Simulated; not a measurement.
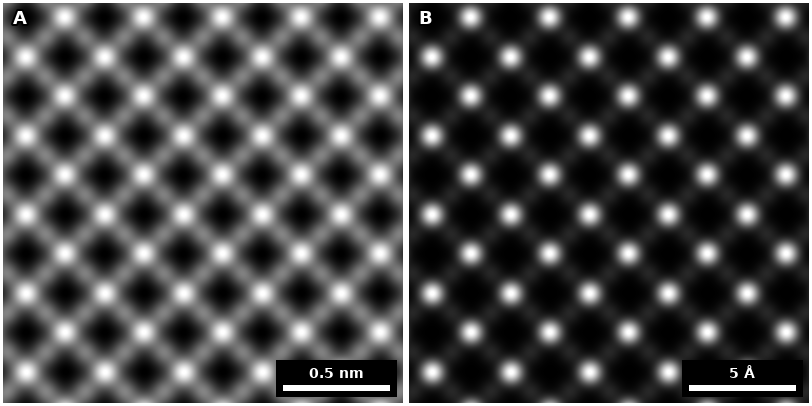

Two simulated images of the same area of HfV$_{2}$ (C2/m, No. 12) along [101], with a probe of 0.90 Å. One is incoherent Z contrast (Z^1.7 per atom), the other the projected potential of neutral atoms blurred by the probe (iDPC-like, thin sample). Brightness is counted from the darkest point of the image. Atomic positions: a calculation's starting geometry.

Q: Which panel is which, and how can one tell?

B is the Z-contrast image and A the potential image. The columns of 1 V per repeat reach about 15 % of the brightest peak (1 Hf) in B but about 51 % in A, mainly since the potential grows much more slowly with atomic number.

Run time: the r2SCAN cell relaxation behind this (6 atoms in its input) was stopped at its time limit after 30 min of wall time on one thread (processor not recorded). The program was a development build.
